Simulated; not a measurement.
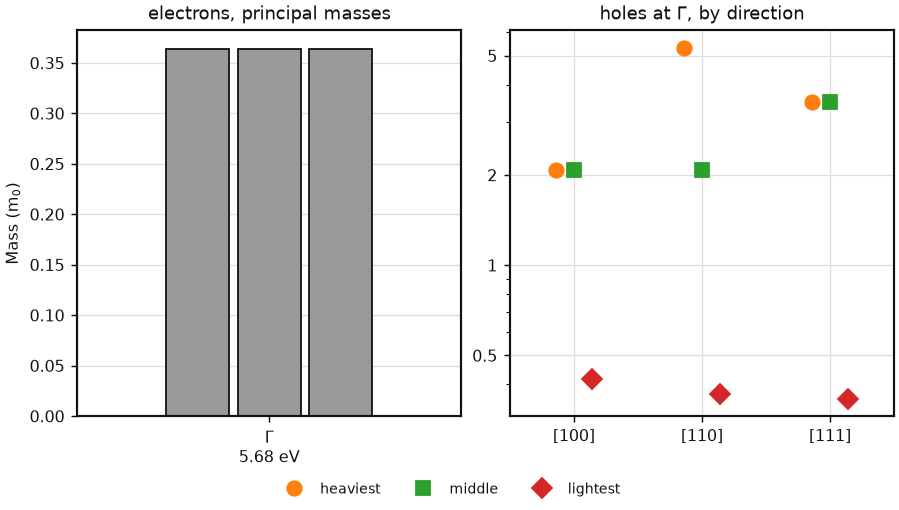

Effective masses at the band extrema of rocksalt MgO, space group Fm-3m (No. 225), 2 atoms in the primitive cell, in a cell relaxed beforehand (cubic a = 4.204 Å), in units of the free-electron mass, from finite differences of the levels. Left, the three principal masses of each conduction valley, with its energy above the valence top; right, the masses of the bands that meet at the valence top.

Method: r2SCAN, built-in PAW set, no spin polarisation, no spin-orbit coupling, 10×10×10 k mesh, 500 eV cutoff, fixed occupations.

> What are the masses of the lowest valley?

It lies at Γ, 5.68 eV above the valence top, and is isotropic with m* = 0.364.

> How do the hole masses depend on direction?

Along [100] 2.07, 2.07 and 0.418; along [110] 5.31, 2.07 and 0.372; along [111] 3.49, 3.49 and 0.359.

The PAW data sets were made with another functional. LDA, GGA and most meta-GGA functionals understate gaps. Without spin-orbit coupling the bands that meet at the top aren't the heavy and light holes of experiment. An understated gap makes light masses too light.

Cost: a run of the calculation behind this (2 atoms in its input, 2 SCF iterations) took 2.1 s of wall time on one thread of Arm Neoverse V2, with a peak memory of 0.28 GiB. The host was shared with other jobs. The program was a development build.
